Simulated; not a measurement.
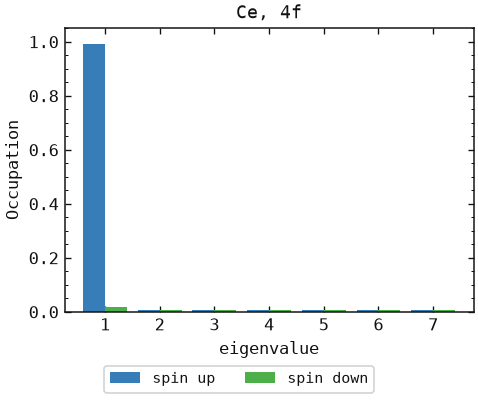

Eigenvalues of the local occupation matrix of the f shell (Löwdin-orthogonalised atomic projectors).

Calculation on CeZn₁₅Se₁₆ (defect cell), 32 atoms in the cell.

Computed with an electronic-structure code: DFT PBE+U, scalar-relativistic, plane waves, PAW, Ueff = 5 eV on Ce f, spin-polarised, 2×2×2 k mesh.

### What configuration do these occupations show?

Counting eigenvalues over 0.6 as filled, Ce has 1 filled f state (f¹), 1 up and 0 down; the eigenvalues sum to 1.1.

The run may have settled in a state above the lowest, so this need not be the ground state.

The PBE+U relaxation behind this (32 atoms in its input) took 2 min on 8 threads of Arm Neoverse V1, with a peak memory of 4.1 GiB. The host was shared, so the time is rough. The program was a development build.
